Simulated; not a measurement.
WSe2: band-structure calculation

The run: band-structure calculation of WSe2 (9 atoms in the cell). Method and program: DFT PBEsol, scalar-relativistic, plane waves, PAW, no spin polarisation.

The structure derives from a Materials Project entry.

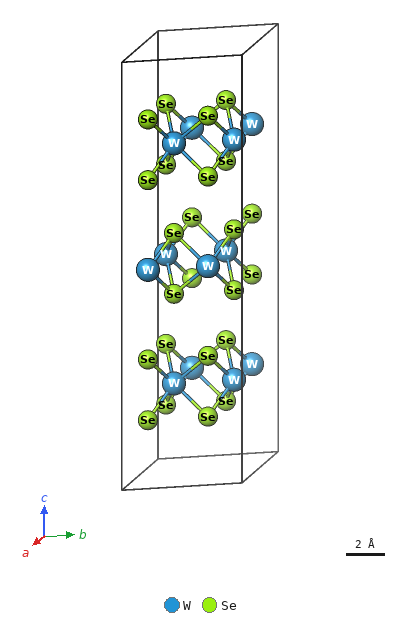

**Figure 1.** The structure as given in the input (ball-and-stick view of the 2 × 2 repeat of the cell, with the vacuum cut short, seen slightly off an axis). An atom can appear more than once, as a periodic image. Near neighbours in the periodic cell (some may lie outside the picture): W has 6 Se at 2.52 Å; Se has 3 W at 2.52 Å.

The input:
```yaml
crystal:
  lattice:
    - [3.2709028621, 0.0, 0.0]
    - [-1.635451431, 2.8326849719, 0.0]
    - [0.0, 0.0, 29.1847499586]
  atoms:
    - { symbol: W, position: [0.6666666667, 0.3333333333, 0.0] }
    - { symbol: W, position: [0.3333333333, 0.6666666667, 0.7734641533] }
    - { symbol: W, position: [0.3333333333, 0.6666666667, 0.2265358467] }
    - { symbol: Se, position: [0.3333333333, 0.6666666667, 0.0573689714] }
    - { symbol: Se, position: [0.6666666667, 0.3333333333, 0.830840301] }
    - { symbol: Se, position: [0.6666666667, 0.3333333333, 0.283834164] }
    - { symbol: Se, position: [0.3333333333, 0.6666666667, 0.9426310286] }
    - { symbol: Se, position: [0.6666666667, 0.3333333333, 0.716165836] }
    - { symbol: Se, position: [0.6666666667, 0.3333333333, 0.169159699] }
basis:
  ecutwfc: 420
kpoints:
  mp_grid: { grid: [12, 12, 1] }
  band_path:
    path:
      - [[0.0, 0.0, 0.0], [0.5, 0.0, 0.0], [0.33333333, 0.33333333, 0.0], [0.0, 0.0, 0.0], [0.0, 0.0, 0.5], [0.5, 0.0, 0.5], [0.33333333, 0.33333333, 0.5], [0.0, 0.0, 0.5]]
      - [[0.5, 0.0, 0.5], [0.5, 0.0, 0.0]]
      - [[0.33333333, 0.33333333, 0.5], [0.33333333, 0.33333333, 0.0]]
    npoints: 14
hamiltonian:
  xc: pbesol
scf:
  occupations: { method: gaussian, width: 0.02 }
  n_extra_bands: 22
output:
  forces: true
  stress: true
  eigenvalues: true
  populations: true
  dos: { projected: true, de: 0.02, nscf_kmesh: { grid: [18, 18, 2] } }
  bader: true
  write_density: true
  write_potential: true
  elf: true
  volumetric_format: npy
```

Launch command:
```bash
dft run input.yaml --threads 2 --pin off --max-ram 5120MiB --backend cpu --events-out ev --progress --plain --runs-dir out
```

Log:
```
scf.n_extra_bands = 22 over 69 filled bands (N_el = 138.0): the run solves 91 bands
Engine: dft, x86_64-unknown-linux-gnu
Pseudopotentials: kind: paw
Pseudopotential: W, paw, valence charge 14, recommended cutoff 420 eV (normal), W.paw
Pseudopotential: Se, paw, valence charge 16, recommended cutoff 420 eV (normal), Se.paw
Functional definition: PBEsol
  exchange = pbesol_x
  correlation = pbesol_c
Crystal: 9 atoms, lattice volume = 270.409 Å³
Basis set: ecut = 420 eV, 5413 PW (Γ), exchange–correlation on 48×48×400 points (8 copies of the dense FFT grid, shifted against one another)
Bands: 91, of which v1, the nominal top of the filled ones, is band 69 counted from 1 (68 counted from 0)
Symmetry: 12 space group operations
Space group: P-6m2 (ITA 187), of the structure as read, at distance tolerance 6.5e-5 Å
k-points: 19 of 144 (time reversal used)
Non-local potential: W, projectors of the file, l = 0: 3, l = 1: 2, l = 2: 2, l = 3: 1
Non-local potential: Se, projectors of the file, l = 0: 2, l = 1: 2, l = 2: 3, l = 3: 1
PAW form: soft (Blöchl's): semilocal exchange-correlation on the pseudo side does not see the compensation charge
PAW frozen core: W, regenerated for the run's functional, and the local potential with it (the file was generated under x = pbe(κ = 0.804, μ = 0.2195149727645171), c = pbe(β = 0.06672455060314922))
PAW frozen core: Se, regenerated for the run's functional, and the local potential with it (the file was generated under x = pbe(κ = 0.804, μ = 0.2195149727645171), c = pbe(β = 0.06672455060314922))
PAW one-centre angular grid: W, 590 points (default); XC on 64 Gauss nodes
PAW one-centre angular grid: Se, 590 points (default); XC on 64 Gauss nodes
Initial density: superposition of atomic densities (neutral atoms: chi_scale 0, normalization atom), corrected by the library's trained network
Initial wavefunctions: pseudopotential atomic-orbital guess
Functional: x = pbesol(κ = 0.804, μ = 0.12345679012345678), c = pbesol(β = 0.046)
SCF iter   1: F=—  HF=-63320.263592 eV  |F-HF|=—  |Δ(HF+E_count)|=         —  Δρ=4.37e-3  dr2=9.77e-2  ethr=1.77e-3  ⟨swp⟩=7.6  Hψ=6997  notcnv=0  defer=78
preconditioner: auto → Resta (q_TF=auto, 2.439 Å⁻¹)  ε∞=3.6  [insulator: Δε(μ)=1.216 eV  Ē_g=10.322 eV  σ=0.020 eV  W_gap=1.00  n_scr=76 (ndim 8)  ℏωp=16.6 eV  f_vac=0.343  D(μ)=0.00/eV (n_scr^D=0)  ε∞_Penn≈3.6  vacuum switching on, ρ_ref=7.7e-3 e/Å³]
SCF iter   2: F=—  HF=-63320.260504 eV  |F-HF|=—  |Δ(HF+E_count)|=   3.09e-3  Δρ=2.61e-3  dr2=4.94e-2  ethr=7.08e-5  ⟨swp⟩=3.0  Hψ=2792  notcnv=0  defer=256
SCF iter   3: F=—  HF=-63320.257769 eV  |F-HF|=—  |Δ(HF+E_count)|=   2.74e-3  Δρ=1.68e-3  dr2=3.97e-3  ethr=3.58e-5  ⟨swp⟩=2.0  Hψ=1914  notcnv=0  defer=256
SCF iter   4: F=—  HF=-63320.260254 eV  |F-HF|=—  |Δ(HF+E_count)|=   2.49e-3  Δρ=5.70e-4  dr2=2.35e-3  ethr=2.88e-6  ⟨swp⟩=2.7  Hψ=2259  notcnv=0  defer=256
SCF iter   5: F=—  HF=-63320.260234 eV  |F-HF|=—  |Δ(HF+E_count)|=   2.04e-5  Δρ=1.15e-4  dr2=4.89e-5  ethr=1.71e-6  ⟨swp⟩=2.0  Hψ=1778  notcnv=0  defer=256
SCF iter   6: F=—  HF=-63320.259996 eV  |F-HF|=—  |Δ(HF+E_count)|=   2.38e-4  Δρ=4.34e-5  dr2=9.28e-6  ethr=3.54e-8  ⟨swp⟩=3.0  Hψ=3097  notcnv=0  defer=256
SCF iter   7: F=—  HF=-63320.260000 eV  |F-HF|=—  |Δ(HF+E_count)|=   4.55e-6  Δρ=1.60e-5  dr2=1.11e-6  ethr=6.72e-9  ⟨swp⟩=2.0  Hψ=1885  notcnv=0  defer=256
SCF iter   8: F=—  HF=-63320.260001 eV  |F-HF|=—  |Δ(HF+E_count)|=   1.04e-6  Δρ=9.85e-6  dr2=8.51e-7  ethr=8.04e-10  ⟨swp⟩=2.2  Hψ=2510  notcnv=0  defer=256
SCF iter   9: F=-63320.260001 eV  HF=-63320.260001 eV  |F-HF|=2.62e-8  |Δ(HF+E_count)|=   5.28e-9  Δρ=3.73e-6  dr2=7.95e-8  ethr=7.25e-11  ⟨swp⟩=18.5  Hψ=14893  notcnv=0
SCF 1 converged in 9 iterations: F = -63320.260001 eV  dr2 = 7.95e-8
  greatest PAW one-centre occupation: 1.000 electrons in one spin orbital (limit 2), on the Se atom at site 3 (counted from 0), in its partial waves of l = 2
```

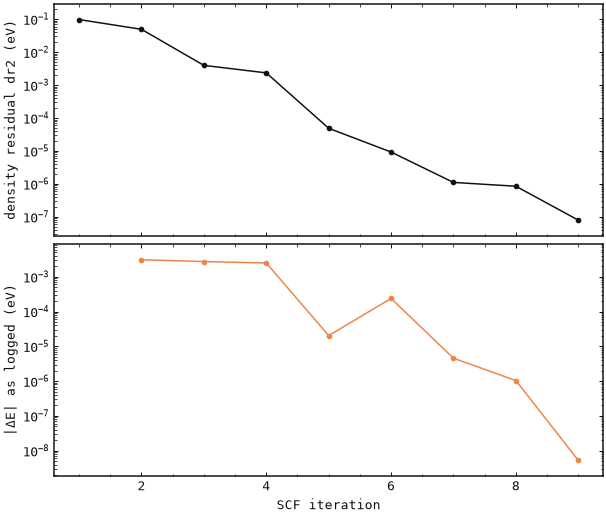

**Figure 2.** Convergence of the self-consistent field: density residual dr2 and size of the energy change against the SCF iteration. The residual falls at every step.

```
NSCF: frozen V_eff on 129 k-points
NSCF: frozen V_eff on 74 k-points
WARN: The output density's exchange-correlation potential varies sharply where the density is thin. Do not read a vacuum level from v_tot or v_xc, or from such a field of the output density. On a cell that repeats whose density bears no net charge and no dipole along the vacuum's axis use v_es (v_loc + v_h of the components); under efield.dipole_correction with no amplitude use v_es + v_field, which holds any external_charges[].barrier, or the levels of the report's work_function block, which leave it out; under a non-zero efield.amplitude the vacuum is tilted and has no level; on a cell that repeats and bears such a dipole with no correction it is tilted too, and efield.dipole_correction with no amplitude gives each side of its ramp a level where efield: is served; in a cell that repeats whose density bears a net charge (total_charge, or a fill off its count) it is curved and has none; of a slab under crystal.periodic whose density bears no net charge use v_es, which has a level on each side, short of where the two are joined; of another it falls or rises all the way out and has none; of a slab beside external_charges read slab_vacuum_level instead, which it has where they leave it neutral. The grid or the basis barely resolves most such structure, and the values can differ between equally converged runs; as a rule a tighter scf.convergence.dr2_threshold does not remove it. Where the density itself ripples (under the LDA too) a higher basis.ecutwfc lessens it. The files hold the spikes' plane waves up to the density's cutoff. Files: v_tot_of_output_density and the like, and their columns of v_z.tsv (output.write_potential); v_xc_of_output_density and the like, and their columns of v_comp_z.tsv (output.write_potential_components). Measured: with its Gaussian average of σ = 0.25 Å subtracted twice, the exchange-correlation potential is over 0.1 eV at 847 of the grid points where the equally averaged density (valence and model cores) is under 1e-3 e/Å³, and 0.921 eV at the most among them, at an averaged density of 8.6e-8 e/Å³. See output.write_potential in the manual, Limitations
SCF converged after 9 iterations
Free energy (F): -63320.260001 eV
Harris-Foulkes:  -63320.260001 eV  (|F-HF|=2.62e-8)
Internal energy: -63320.260001 eV  (E = F + TS)
E sigma→0 (E₀):  -63320.260001 eV
Fermi energy:    7.510880 eV
--- Per-component energies (eV) ---
  E_band       = -3337.605213
  E_kinetic    = 2070.184309
  E_local      = -119941.127888  (includes V_loc(G=0)·N_el)
  E_nonlocal   = -3543.135365
  E_hartree    = 59231.696067
  E_xc         = -1419.239946
  E_vxc        = -1309.189964  (∫ρ·V_xc dr)
  E_paw        = -36516.936487  (= ΣΔE_a)
  E_vpaw       = 922.298486  (= ΣTr[D̂ρ^β])
  E_aug_tail   = -0.003839  (compensation charges beyond the density's cutoff)
  E_ewald      = 36791.587070
  E_core_change = 6.716079  (= ΣΔE_core)
  E_smearing   = -0.000000  (= −TS)
  E_closure    = 0.000000  (closes the sum)
  Σ components = -63320.260001   (vs F -63320.260001, Δ=0.00e0)
--- Forces (eV/Å), atoms counted from 1 ---
  atom   1  W      0.00000000    -0.00000000     0.00000000
  atom   2  W     -0.00000000     0.00000000    -0.00077835
  atom   3  W     -0.00000000     0.00000000     0.00077835
  atom   4  Se    -0.00000000     0.00000000    -0.00000845
  atom   5  Se     0.00000000    -0.00000000     0.00114081
  atom   6  Se     0.00000000    -0.00000000    -0.00041466
  atom   7  Se    -0.00000000     0.00000000     0.00000845
  atom   8  Se     0.00000000    -0.00000000     0.00041466
  atom   9  Se     0.00000000    -0.00000000    -0.00114081
  max |Σ_I F_I| component: 2.78e-17 eV/Å
--- Stress (GPa, compression-positive) ---
       -0.005815      -0.000000       0.000000
       -0.000000      -0.005815       0.000000
        0.000000       0.000000      -0.004822
  P = ⅓ Tr σ = -0.0055 GPa (-0.055 kbar)
--- Band table (eV; the first three rows and the last of 19) ---
  k-point 0: bands = ["-67.1281", "-67.1252", "-67.1252", "-40.8016", "-40.8016", "-40.8010", "-40.8010", "-40.7964", "-40.7964", "-40.7964", "-40.7964", "-40.7836", "-40.7836", "-40.7836", "-40.7836", "-40.7724", "-40.7724", "-40.7712", "-40.7712", "-40.7670", "-40.7670", "-40.7670", "-40.7670", "-40.7605", "-40.7583", "-40.7546", "-40.7546", "-40.7503", "-40.7503", "-40.7503", "-40.7503", "-40.7364", "-40.7364", "-31.4287", "-31.4261", "-31.4261", "-31.2743", "-31.2743", "-31.2714", "-31.2714", "-31.2714", "-31.2714", "-8.2288", "-8.1564", "-8.0873", "-6.9868", "-6.8582", "-6.7494", "0.0627", "0.3910", "0.7386", "3.7491", "4.4108", "4.4108", "4.4158", "4.4158", "4.4195", "4.4195", "4.4442", "5.2670", "5.5635", "5.5635", "5.5793", "5.5793", "5.5921", "5.5921", "6.0890", "6.5998", "6.8873", "9.7816", "9.7816", "9.7983", "9.7983", "9.8161", "9.8161", "9.9340", "9.9340", "9.9971", "9.9971", "10.0436", "10.0436", "11.2243", "11.4113", "11.7648", "12.1642", "12.2734", "13.3397", "14.8637", "14.9813", "15.0100", "15.1439"]
  k-point 1: bands = ["-67.1273", "-67.1244", "-67.1244", "-40.8016", "-40.8013", "-40.8011", "-40.8007", "-40.7964", "-40.7964", "-40.7961", "-40.7961", "-40.7836", "-40.7836", "-40.7833", "-40.7833", "-40.7725", "-40.7725", "-40.7714", "-40.7713", "-40.7671", "-40.7671", "-40.7670", "-40.7670", "-40.7604", "-40.7582", "-40.7545", "-40.7545", "-40.7505", "-40.7505", "-40.7504", "-40.7504", "-40.7363", "-40.7363", "-31.4252", "-31.4225", "-31.4225", "-31.2915", "-31.2886", "-31.2886", "-31.2783", "-31.2754", "-31.2754", "-8.1208", "-8.0486", "-7.9796", "-6.9291", "-6.8035", "-6.6978", "0.1999", "0.5267", "0.8755", "3.6304", "4.0852", "4.0939", "4.1004", "4.2431", "4.5144", "4.5215", "4.5271", "4.7996", "5.3785", "5.3963", "5.4109", "5.5298", "5.5675", "5.7741", "6.1064", "6.5526", "6.7653", "9.5044", "9.5382", "9.5554", "9.5555", "9.6145", "9.6561", "9.7679", "9.8323", "9.9032", "9.9722", "10.0063", "10.0199", "11.4937", "11.7390", "12.2887", "12.6625", "12.6898", "13.5216", "15.0771", "15.2825", "15.4912", "15.6720"]
  k-point 2: bands = ["-67.1253", "-67.1223", "-67.1223", "-40.8014", "-40.8013", "-40.8004", "-40.7999", "-40.7964", "-40.7964", "-40.7952", "-40.7952", "-40.7836", "-40.7836", "-40.7824", "-40.7824", "-40.7727", "-40.7726", "-40.7720", "-40.7714", "-40.7674", "-40.7674", "-40.7671", "-40.7671", "-40.7600", "-40.7577", "-40.7541", "-40.7541", "-40.7508", "-40.7508", "-40.7505", "-40.7505", "-40.7358", "-40.7358", "-31.4155", "-31.4129", "-31.4128", "-31.3380", "-31.3352", "-31.3352", "-31.2891", "-31.2862", "-31.2862", "-7.8102", "-7.7392", "-7.6710", "-6.7633", "-6.6470", "-6.5505", "0.5827", "0.9018", "1.2511", "3.2926", "3.2999", "3.3339", "3.3364", "3.7528", "4.0709", "4.7999", "4.8123", "4.8241", "4.9485", "4.9706", "4.9880", "5.2596", "5.3988", "5.7038", "6.0348", "6.2639", "6.3511", "8.7551", "8.9385", "9.1639", "9.3028", "9.4436", "9.4893", "9.5236", "9.5903", "9.5971", "10.3473", "10.4123", "10.4600", "11.9212", "12.2037", "13.1196", "13.5229", "13.5764", "14.1328", "15.4486", "15.4637", "15.6866", "15.8335"]
  k-point 18: bands = ["-67.1153", "-67.1124", "-67.1124", "-40.7998", "-40.7984", "-40.7983", "-40.7981", "-40.7941", "-40.7941", "-40.7933", "-40.7933", "-40.7813", "-40.7812", "-40.7805", "-40.7805", "-40.7745", "-40.7735", "-40.7726", "-40.7724", "-40.7687", "-40.7687", "-40.7681", "-40.7681", "-40.7581", "-40.7556", "-40.7521", "-40.7521", "-40.7520", "-40.7520", "-40.7515", "-40.7515", "-40.7338", "-40.7338", "-31.4631", "-31.4604", "-31.4604", "-31.4346", "-31.4317", "-31.4317", "-31.3691", "-31.3664", "-31.3664", "-5.7667", "-5.7580", "-5.7580", "-5.6825", "-5.6718", "-5.6718", "1.1879", "1.2459", "1.3012", "1.3651", "1.3831", "1.3894", "2.2073", "2.2952", "2.3690", "2.8623", "2.8711", "2.9934", "3.3180", "3.4230", "3.4896", "4.3508", "4.3928", "4.4196", "6.6617", "6.7414", "6.8188", "8.4455", "8.4470", "8.4470", "9.1319", "9.5121", "9.9038", "10.2540", "10.2836", "10.3441", "11.6217", "11.6858", "11.8331", "12.6733", "12.7364", "12.8628", "12.9680", "13.3202", "13.9336", "15.4643", "15.7046", "15.8383", "16.7491"]
--- Löwdin populations: 9 sites ---
  site symbol       q [e]
     0      W     13.6389
     1      W     13.6377
     2      W     13.6377
     3     Se     16.0767
     4     Se     16.0780
     5     Se     16.0748
     6     Se     16.0767
     7     Se     16.0748
     8     Se     16.0780
  spilling = 0.004541 (of n_electrons = 138.000000)
--- Bader charges: 9 sites ---
  site symbol  charge [e]  shift [e]
     0      W      1.0386     0.0024
     1      W      1.0416     0.0024
     2      W      1.0416     0.0024
     3     Se     -0.5192     0.0012
     4     Se     -0.5199     0.0012
     5     Se     -0.5219     0.0012
     6     Se     -0.5192     0.0012
     7     Se     -0.5219     0.0012
     8     Se     -0.5199     0.0012
  estimated error of the sums over rays = 6.7e-4 e
```

File bader_charges.tsv:
```
# site	symbol	x_ang	y_ang	z_ang	partial_charge_e	electrons	volume_ang3	relative_density_drop	shared_charge_e	partial_wave_shift_e
# quadrature_error_electrons = 6.7e-4
0	W	1.6355	0.9442	0.0000	1.03860	72.96140	14.40	-	1.03860	0.00241
1	W	0.0000	1.8885	22.5734	1.04159	72.95841	14.39	-	1.04159	0.00243
2	W	0.0000	1.8885	6.6114	1.04160	72.95840	14.39	-	1.04160	0.00243
3	Se	0.0000	1.8885	1.6743	-0.51917	34.51917	23.43	-	-0.51917	0.00121
4	Se	1.6355	0.9442	24.2479	-0.51986	34.51986	23.43	-	-0.51986	0.00120
5	Se	1.6355	0.9442	8.2836	-0.52186	34.52186	26.16	-	-0.52186	0.00122
6	Se	0.0000	1.8885	27.5105	-0.51917	34.51917	23.43	-	-0.51917	0.00121
7	Se	1.6355	0.9442	20.9011	-0.52185	34.52185	26.16	-	-0.52185	0.00122
8	Se	1.6355	0.9442	4.9369	-0.51986	34.51986	23.43	-	-0.51986	0.00120
```

File populations.tsv:
```
# site	symbol	l	j	q
# orbitals = lowdin
# n_electrons = 138.000000
# spilling = 0.004541
0	W	0_5S	-	1.978689
0	W	0_6S	-	0.606297
0	W	1_5P	-	5.996333
0	W	2_5D	-	5.057616
1	W	0_5S	-	1.978679
1	W	0_6S	-	0.605604
1	W	1_5P	-	5.996388
1	W	2_5D	-	5.056990
2	W	0_5S	-	1.978679
2	W	0_6S	-	0.605604
2	W	1_5P	-	5.996388
2	W	2_5D	-	5.056990
3	Se	0_4S	-	1.827668
3	Se	1_4P	-	4.249227
3	Se	2_3D	-	9.999793
4	Se	0_4S	-	1.827612
4	Se	1_4P	-	4.250594
4	Se	2_3D	-	9.999793
5	Se	0_4S	-	1.826488
5	Se	1_4P	-	4.248558
5	Se	2_3D	-	9.999800
6	Se	0_4S	-	1.827668
6	Se	1_4P	-	4.249227
6	Se	2_3D	-	9.999793
7	Se	0_4S	-	1.826488
7	Se	1_4P	-	4.248558
7	Se	2_3D	-	9.999800
8	Se	0_4S	-	1.827612
8	Se	1_4P	-	4.250594
8	Se	2_3D	-	9.999793
```

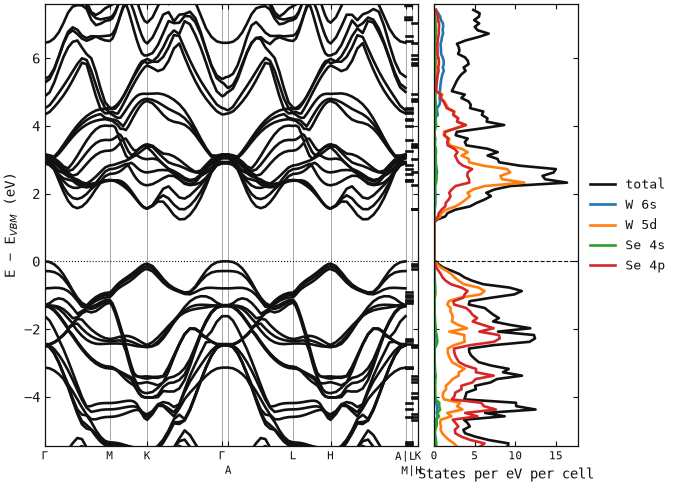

**Figure 3.** Band structure along Γ–M–K–Γ–A–L–H–A|L–M|H–K and density of states (projected on Löwdin-orthogonalised atomic shells), with energies from the valence-band top. There is a gap of 1.24 eV on this path, indirect, from Γ to between K and Γ.

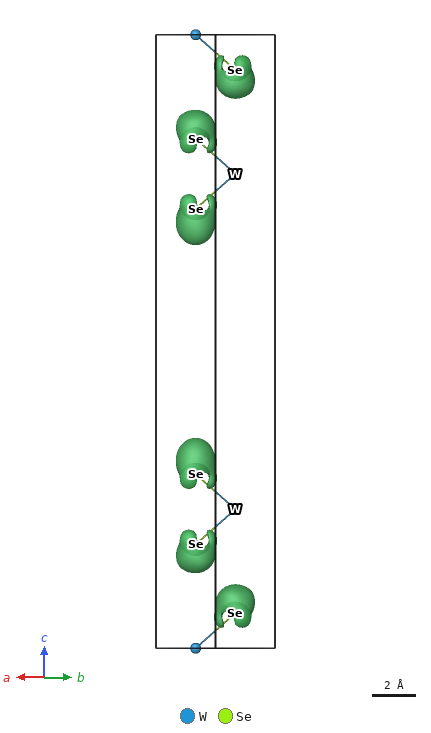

**Figure 4.** Isosurface of the electron localisation function at 0.75 (green), seen along [110]. Core shells and regions of very low density are left out. Sticks mark near contacts. The outline is the cell set on symmetry axes. Values along some short contacts: W–Se (2.52 Å): the ELF is about 0.55 at the midpoint. In a PAW calculation such maps are meaningful between the atoms, not at the nuclei.

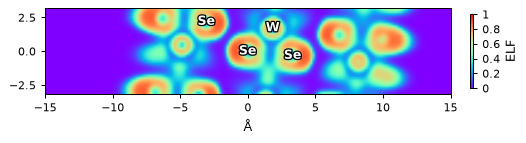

**Figure 5.** Electron localisation function on the (111) plane of the conventional cell. W–Se (2.52 Å): the ELF is about 0.55 at the midpoint. The strong features right at W lie inside the PAW spheres (semicore, d or f shells) and say nothing about bonding.

Summary:

| quantity | value |
| --- | --- |
| outcome | converged |
| space group (tolerance 0.01 Å) | P-6m2 (187) |
| electrons treated | 138 |
| free energy | −63320.2600 eV |
| Fermi energy | 7.511 eV |
| gap on the k-point mesh | 1.25 eV |
| gap on the band path | 1.24 eV |
| pressure | −0.01 GPa |
| largest force (length of the vector) | 0.001 eV/Å |
| hardware | 2 threads of Intel Xeon @ 2.50GHz (Skylake/Cascade Lake), 32 GiB of memory available, shared host |
| wall time | 3.7 min (CPU time 7.4 min) |
| peak memory | 1.9 GiB |

Remarks:

Warnings of the run: the exchange-correlation potential is rough where the density is thin. Spin–orbit coupling is left out, which matters for W.
